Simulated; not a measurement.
Single-point calculation of CoTe$_{2}$ (part 1 of 2)

- system: CoTe$_{2}$ (12 atoms in the cell)
- method: DFT PBE+U, scalar-relativistic, plane waves, PAW, Ueff = 3.3 eV on Co d, spin-polarised

The structure derives from an entry of the Crystallography Open Database. Figures and captions count atoms from 1; the log counts them from 0 in places.

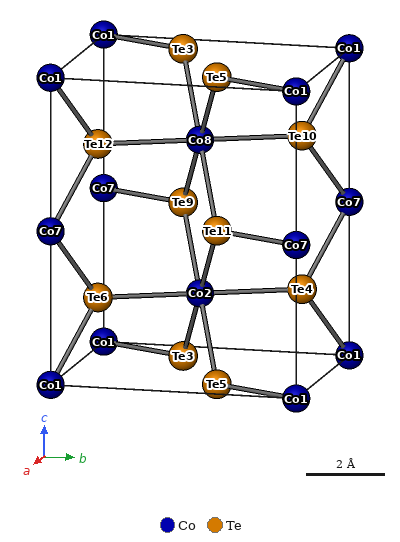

Fig. 1: The structure as given in the input (ball-and-stick view of the cell of the calculation, seen slightly off an axis; atoms are numbered from 1 in the order of the input). Near neighbours in the crystal (not all of them lie inside the picture): Co has 6 Te at 2.67 to 2.68 Å; Te has 3 Co at 2.67 to 2.68 Å and 1 Te at 2.86 Å.

**The input**
```yaml
crystal:
  lattice:
    - [5.3790151175, 0.0, 0.0]
    - [0.0, 6.5158978768, 0.0]
    - [0.0, 0.0, 8.0646253654]
  atoms:
    - { symbol: Co, position: [0.0, 0.0, 0.0], spin: 5.0 }
    - { symbol: Co, position: [0.5, 0.5, 0.25], spin: 5.0 }
    - { symbol: Te, position: [0.2133871815, 0.3693279849, 0.0] }
    - { symbol: Te, position: [0.2866128185, 0.8693279849, 0.25] }
    - { symbol: Te, position: [0.7866128185, 0.6306720151, 0.0] }
    - { symbol: Te, position: [0.7133871815, 0.1306720151, 0.25] }
    - { symbol: Co, position: [0.0, 0.0, 0.5], spin: 5.0 }
    - { symbol: Co, position: [0.5, 0.5, 0.75], spin: 5.0 }
    - { symbol: Te, position: [0.2133871815, 0.3693279849, 0.5] }
    - { symbol: Te, position: [0.2866128185, 0.8693279849, 0.75] }
    - { symbol: Te, position: [0.7866128185, 0.6306720151, 0.5] }
    - { symbol: Te, position: [0.7133871815, 0.1306720151, 0.75] }
basis:
  ecutwfc: 420
  ecutrho_ratio: 4
kpoints:
  mp_grid: { grid: [4, 4, 4] }
hamiltonian:
  xc: pbe
  hubbard: { sites: [{ species: Co, l: d, u_eff: 3.3 }] }
scf:
  occupations: { method: gaussian, width: 0.05 }
  lower_state_search: "off"
output:
  forces: true
  stress: true
  eigenvalues: true
  populations: true
  hubbard: { sites: [{ species: Co, l: d }] }
magnetization:
  spin_polarized: true
checkpoint:
  read: start.run
  write: ck
  compress: false
  write_wavefunctions: false
  write_every: 100000
```

Machine: 8 threads of Arm Neoverse V1, 24 GiB of memory available, shared host.

Launched with:
```bash
dft run input.yaml --threads 8 --pin off --max-ram 22528MiB --backend cpu --events-out ev --progress --plain --runs-dir out
```

**The program's output**
```
Co: projections on atomic orbitals take those of the free atom [Ne] 3s2 3p6 3d7 4s2, of charge +0.00 (hamiltonian.pseudopotentials.projection_atoms); the dataset's partial waves leave at most 1.4e-6 of an orbital's norm unspanned inside its sphere
Te: projections on atomic orbitals take those of the free atom [Kr] 4d10 5s2 5p4, of charge +0.00 (hamiltonian.pseudopotentials.projection_atoms); the dataset's partial waves leave at most 7.8e-6 of an orbital's norm unspanned inside its sphere
Engine: dft, aarch64-unknown-linux-gnu
Pseudopotentials: kind: paw
Pseudopotential: Co, paw, valence charge 17, recommended cutoff 420 eV (normal), Co.paw
Pseudopotential: Te, paw, valence charge 16, recommended cutoff 420 eV (normal), Te.paw
Functional definition: PBE
  parameter kappa = 0.804
  parameter beta = 0.06672455060314922
  exchange = pbe_x(kappa = kappa, mu = beta*pi^2/3)
  correlation = pbe_c(beta = beta)
Crystal: 12 atoms, lattice volume = 282.658 Å³
Basis set: ecut = 420 eV, 5519 PW (Γ), exchange–correlation on 72×90×108 points (8 copies of the dense FFT grid, shifted against one another)
Bands: 130, of which v1, the nominal top of the filled ones, is band 98 counted from 1 (97 counted from 0)
Symmetry: 16 space group operations
Space group: Pnnm (ITA 58), of the structure as read, at distance tolerance 6.6e-5 Å
Magnetic group: BNS 58.393 (UNI 491), of the structure as read, at distance tolerance 6.6e-5 Å
k-points: 27 of 64
Non-local potential: Co, projectors of the file, l = 0: 3, l = 1: 2, l = 2: 3, l = 3: 1
Non-local potential: Te, projectors of the file, l = 0: 2, l = 1: 2, l = 2: 2, l = 3: 2
PAW form: soft (Blöchl's): semilocal exchange-correlation on the pseudo side does not see the compensation charge
PAW one-centre angular grid: Co, 590 points (default); XC on 64 Gauss nodes
PAW one-centre angular grid: Te, 590 points (default); XC on 64 Gauss nodes
Initial density: read from a saved state, or passed on in memory by an earlier SCF of this step, an earlier step, the calling program or the single point that the run made first
Stability of the state it starts from, as read at its close in the collinear treatment: not read negative (Ritz values of 1 − χ₀K, real part plus size of imaginary part, from 0.40 to 0.48, by its mixing steps under the symmetry group of the SCF that read it); its run was given moments
Starting moments: Σ|m| = 20 μB on 4 of 12 sites; this step starts from the density that it was given
Initial wavefunctions: pseudopotential atomic-orbital guess
Functional: x = pbe(κ = 0.804, μ = 0.2195149727645171), c = pbe(β = 0.06672455060314922)
iter 1 solved again at ethr=4.48e-6 eV; its pass at ethr=3.10e-3 eV (dr2=8.79e-3 eV) is discarded
SCF iter   1: F=—  HF=-76339.109110 eV  |F-HF|=—  |Δ(HF+E_count)|=         —  Δρ=1.57e-3 (↑1.57e-3 ↓4.83e-4)  dr2=7.08e-3  dr2_m=1.02e-3  M=4.000 μB ∫|m|=7.374 μB  β_m=0.30  ethr=4.48e-6  ⟨swp⟩=3.7  Hψ=43047  notcnv=0
preconditioner: auto → Resta (q_TF=auto, 2.567 Å⁻¹)  ε∞=5.3  [insulator: Δε(μ)=0.073 eV  Ē_g=9.760 eV  σ=0.050 eV  W_gap=0.69  n_scr=82 (ndim 8)  ℏωp=20.2 eV  f_vac=0.009  D(μ)=1.99/eV (n_scr^D=4)  ε∞_Penn≈5.3]
spin=Collinear: Resta preconditioning applied to the charge; magnetization (m = ρ↑ − ρ↓) channel mixes plain (no charge-response kernel on spin).
SCF iter   2: F=—  HF=-76339.109215 eV  |F-HF|=—  |Δ(HF+E_count)|=   1.04e-4  Δρ=8.43e-4 (↑8.43e-4 ↓6.06e-4)  dr2=1.78e-3  dr2_m=6.63e-4  M=4.000 μB ∫|m|=7.383 μB  β_m=0.34  ethr=3.61e-6  ⟨swp⟩=2.0  Hψ=8448  notcnv=0
SCF iter   3: F=—  HF=-76339.109513 eV  |F-HF|=—  |Δ(HF+E_count)|=   2.98e-4  Δρ=7.37e-4 (↑7.37e-4 ↓1.54e-4)  dr2=1.01e-3  dr2_m=3.92e-4  M=4.000 μB ∫|m|=7.384 μB  β_m=0.38  ethr=9.10e-7  ⟨swp⟩=2.0  Hψ=8230  notcnv=0
SCF iter   4: F=—  HF=-76339.109943 eV  |F-HF|=—  |Δ(HF+E_count)|=   4.30e-4  Δρ=2.09e-4 (↑1.67e-4 ↓2.09e-4)  dr2=8.51e-5  dr2_m=7.23e-5  M=4.000 μB ∫|m|=7.392 μB  β_m=0.75  ethr=5.17e-7  ⟨swp⟩=2.1  Hψ=8938  notcnv=0
SCF iter   5: F=—  HF=-76339.110200 eV  |F-HF|=—  |Δ(HF+E_count)|=   2.58e-4  Δρ=6.33e-5 (↑1.80e-5 ↓6.33e-5)  dr2=5.39e-6  dr2_m=2.95e-6  M=4.000 μB ∫|m|=7.397 μB  β_m=0.88  ethr=4.34e-8  ⟨swp⟩=2.0  Hψ=12253  notcnv=0
SCF iter   6: F=—  HF=-76339.110224 eV  |F-HF|=—  |Δ(HF+E_count)|=   2.36e-5  Δρ=6.38e-5 (↑4.26e-5 ↓6.38e-5)  dr2=2.09e-5  dr2_m=8.64e-7  M=4.000 μB ∫|m|=7.397 μB  β_m=0.88  ethr=2.75e-9  ⟨swp⟩=2.0  Hψ=12306  notcnv=0
SCF iter   7: F=—  HF=-76339.110231 eV  |F-HF|=—  |Δ(HF+E_count)|=   7.66e-6  Δρ=2.32e-5 (↑2.32e-5 ↓2.23e-5)  dr2=3.67e-6  dr2_m=1.17e-7  M=4.000 μB ∫|m|=7.398 μB  β_m=0.94  ethr=2.75e-9  ⟨swp⟩=2.0  Hψ=12308  notcnv=0
SCF iter   8: F=—  HF=-76339.110233 eV  |F-HF|=—  |Δ(HF+E_count)|=   1.59e-6  Δρ=1.55e-5 (↑1.37e-5 ↓1.55e-5)  dr2=1.60e-6  dr2_m=4.98e-8  M=4.000 μB ∫|m|=7.398 μB  β_m=0.97  ethr=1.87e-9  ⟨swp⟩=1.4  Hψ=7118  notcnv=0
SCF iter   9: F=—  HF=-76339.110234 eV  |F-HF|=—  |Δ(HF+E_count)|=   9.44e-7  Δρ=1.11e-5 (↑1.11e-5 ↓1.06e-5)  dr2=8.90e-7  dr2_m=2.01e-8  M=4.000 μB ∫|m|=7.398 μB  β_m=0.98  ethr=8.18e-10  ⟨swp⟩=2.4  Hψ=12076  notcnv=0
SCF iter  10: F=—  HF=-76339.110234 eV  |F-HF|=—  |Δ(HF+E_count)|=   1.62e-7  Δρ=4.98e-6 (↑4.98e-6 ↓4.73e-6)  dr2=1.61e-7  dr2_m=5.80e-9  M=4.000 μB ∫|m|=7.398 μB  β_m=0.87  ethr=4.54e-10  ⟨swp⟩=1.2  Hψ=7064  notcnv=0
SCF iter  11: F=-76339.110234 eV  HF=-76339.110234 eV  |F-HF|=5.53e-10  |Δ(HF+E_count)|=   3.51e-8  Δρ=1.20e-6 (↑1.18e-6 ↓1.20e-6)  dr2=7.82e-9  dr2_m=1.26e-9  M=4.000 μB ∫|m|=7.398 μB  ethr=5.10e-11  ⟨swp⟩=4.3  Hψ=19182  notcnv=0
SCF 1 converged in 11 iterations: F = -76339.110234 eV  dr2 = 7.82e-9
  greatest PAW one-centre occupation: 1.002 electrons in one spin orbital (limit 2), on the Co atom at site 7 (counted from 0), in its partial waves of l = 1
```

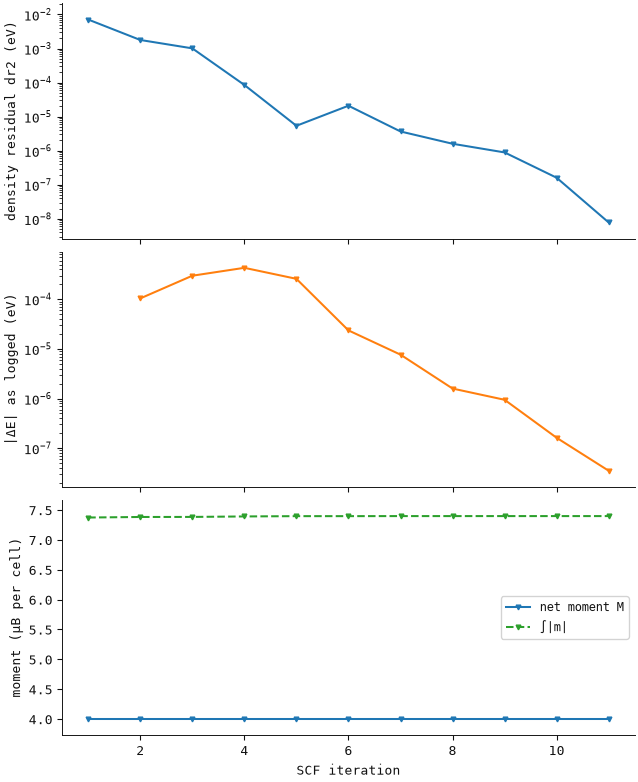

Fig. 2: Convergence of the self-consistent field: density residual dr2, size of the energy change and magnetic moment against the SCF iteration. The residual comes down, with one marked jump up, by a factor of about 4, at step 6. The net moment stays at 4.0 μB per cell.

```
SCF converged after 11 iterations
Magnetization: 4.0000 μB (100.0000 up, 96.0000 down)
Absolute magnetization: 7.4094 μB (∫|ρ↑−ρ↓|, with the PAW one-centre terms)
Spin contamination: 1.2277 ħ² per cell (⟨S²⟩ above its minimum at these occupations)
Per-site moments (μB) at R_I (Å): [(1.4088274658549906, 1.0998160655668645), (1.4088274658549889, 1.0998160655668645), (-0.1099211804556079, 1.0998160655668647), (-0.10992118045560802, 1.0998160655668645), (-0.10992118045560745, 1.0998160655668645), (-0.10992118045560792, 1.0998160655668647), (1.4088274658549906, 1.0998160655668645), (1.4088274658549886, 1.0998160655668645), (-0.10992118045560775, 1.0998160655668647), (-0.10992118045560803, 1.0998160655668645), (-0.10992118045560746, 1.0998160655668645), (-0.10992118045560788, 1.0998160655668647)]
Free energy (F): -76339.110234 eV
Harris-Foulkes:  -76339.110234 eV  (|F-HF|=5.53e-10)
Internal energy: -76339.107882 eV  (E = F + TS)
E sigma→0 (E₀):  -76339.109058 eV
Entropy (-TS):   -0.002352 eV (-0.196 meV/atom)
Fermi energy:    11.672618 eV
--- Per-component energies (eV) ---
  E_band       = -3183.760213
  E_kinetic    = 3251.707602
  E_local      = -24207.428010  (includes V_loc(G=0)·N_el)
  E_nonlocal   = -622.490366
  E_hartree    = 12559.754532
  E_xc         = -1623.882833
  E_vxc        = -1645.483492  (∫ρ·V_xc dr)
  E_hubbard    = 5.244794  (on-site DFT+U / exact-exchange correction)
  E_vhub       = -41.910342  (the Hubbard potential's part of the band-sum identity)
  E_paw        = -43386.092144  (= ΣΔE_a)
  E_vpaw       = -5037.651370  (= ΣTr[D̂ρ^β])
  E_aug_tail   = -0.001106  (compensation charges beyond the density's cutoff)
  E_ewald      = -22315.920352
  E_smearing   = -0.002352  (= −TS)
  E_closure    = 0.000000  (closes the sum)
  Σ components = -76339.110234   (vs F -76339.110234, Δ=0.00e0)
--- Forces (eV/Å), atoms counted from 1 ---
  atom   1  Co     0.00000000     0.00000000     0.00000000
  atom   2  Co     0.00000000     0.00000000     0.00000000
  atom   3  Te     0.07648262    -0.01763513     0.00000000
  atom   4  Te    -0.07648262    -0.01763513    -0.00000000
  atom   5  Te    -0.07648262     0.01763513    -0.00000000
  atom   6  Te     0.07648262     0.01763513    -0.00000000
  atom   7  Co     0.00000000     0.00000000     0.00000000
  atom   8  Co     0.00000000     0.00000000     0.00000000
  atom   9  Te     0.07648262    -0.01763513     0.00000000
  atom  10  Te    -0.07648262    -0.01763513    -0.00000000
  atom  11  Te    -0.07648262     0.01763513     0.00000000
  atom  12  Te     0.07648262     0.01763513     0.00000000
  max |Σ_I F_I| component: 6.94e-18 eV/Å
--- Stress (GPa, compression-positive) ---
        0.196810       0.000000       0.000000
        0.000000       0.072141      -0.000000
        0.000000      -0.000000      -0.232823
  P = ⅓ Tr σ = 0.0120 GPa (0.120 kbar)
--- Band table (eV; the first three rows and the last of 54) ---
  k-point 0 ↑: bands = ["-83.1249", "-83.1249", "-83.1249", "-83.1249", "-46.4893", "-46.4893", "-46.4893", "-46.4893", "-46.4470", "-46.4470", "-46.4470", "-46.4470", "-46.4051", "-46.4051", "-46.4047", "-46.4047", "-25.5823", "-25.5802", "-25.5802", "-25.5796", "-25.5063", "-25.5039", "-25.5039", "-25.5012", "-25.4849", "-25.4828", "-25.4828", "-25.4819", "-25.4793", "-25.4792", "-25.4792", "-25.4768", "-25.4766", "-25.4766", "-25.4765", "-25.4763", "-25.4532", "-25.4515", "-25.4515", "-25.4502", "-25.3485", "-25.3456", "-25.3452", "-25.3446", "-25.3441", "-25.3441", "-25.3436", "-25.3436", "-25.3429", "-25.3429", "-25.3417", "-25.3388", "-25.3387", "-25.3367", "-25.3349", "-25.3349", "-1.8064", "-0.5265", "-0.5265", "0.0592", "1.0631", "1.5966", "1.5966", "1.6020", "5.6311", "6.4594", "6.4594", "6.6420", "7.2334", "7.3833", "7.3833", "7.4372", "7.4372", "7.7026", "7.7026", "7.7913", "7.8228", "7.9770", "8.1276", "8.5022", "8.5022", "8.7754", "8.9222", "8.9334", "9.0407", "9.0586", "9.1701", "9.1889", "9.1889", "9.2193", "9.2283", "9.2283", "9.2814", "9.5851", "9.5851", "10.2698", "10.9935", "10.9935", "11.2788", "11.3007", "11.3007", "12.6216", "12.6216", "12.9076", "13.0275", "13.1327", "13.3492", "14.5189", "14.9895", "15.0439", "15.0439", "16.0082", "16.5658", "17.1365", "17.1471", "18.3810", "18.4805", "18.6519", "18.6519", "18.9236", "18.9236", "19.4552", "20.1163", "20.4610", "20.5422", "20.5831", "20.5831", "21.4063", "21.6139", "21.6139"]
```

Cost: the PBE+U single point behind this (12 atoms in its input) took 29 s of wall time on 8 threads of Arm Neoverse V1. The machine was shared, and the program was a development build.
